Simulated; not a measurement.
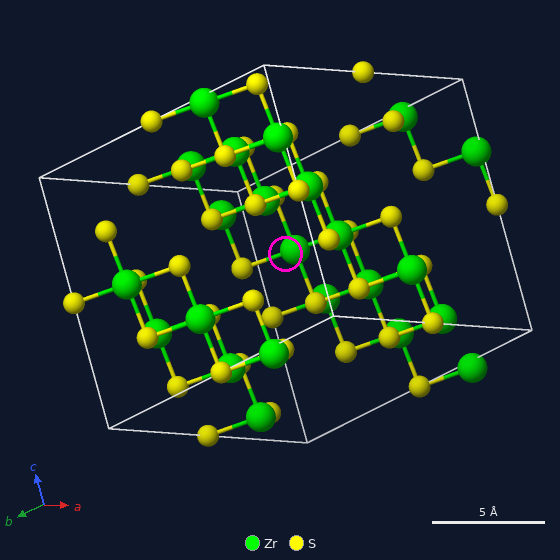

Drawn in the ball-and-stick manner and seen from a general direction. Lines trace the edges of the supercell. The host is ZrS₂, in a cell of 48 sites, and the cell is neutral. A ring marks the defect's site.

Where does the cell differ from the host, and how?

Answer. A sulfur vacancy. Around the empty site lie three Zr at about 2.6 Å.

The model was built from a structure listed in the Materials Project, repeated into a supercell with a point defect put in. Earlier steps of the study may have refined or changed the cell and positions. It was set up as input for a calculation with the program.
